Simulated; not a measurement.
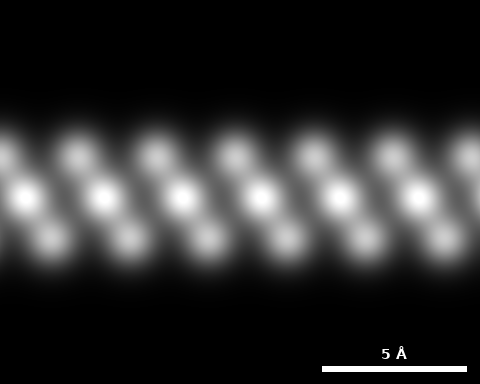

Cross-section of a slab, seen along a direction in its plane, the normal pointing up. Simulated as the projected potential of neutral atoms (B = 0.3 Å²) blurred by a 1.17 Å probe, the thin-sample limit of integrated differential phase contrast. Structure: coordinates from a relaxation in a fixed cell with DFT PBE+D3(BJ), scalar-relativistic, plane waves, PAW. The model holds S and V.

**How many atomic planes does the slab have, and what do they hold from top to bottom?**

3 planes (atoms within 0.35 Å in height count as one plane):

| plane | content | depth below the top plane (Å) |
| --- | --- | --- |
| 1 | S | 0.0 |
| 2 | V | 1.5 |
| 3 | S | 2.9 |

**How thick is it, and how does it end on either side?**

The outermost planes are 2.9 Å apart. The upper face ends in S and the lower in S, so the sequence of planes is the same from both sides.

The model is a slab of composition VS2.

Cost: the PBE+D3(BJ) relaxation behind this (3 atoms in its input) took 29 s of wall time on 2 threads (processor not recorded). Launch command: `dft run input.yaml --threads 2 --pin off --max-ram 6144MiB --backend cpu --events-out ev --progress --plain --runs-dir out`. The program was a development build.
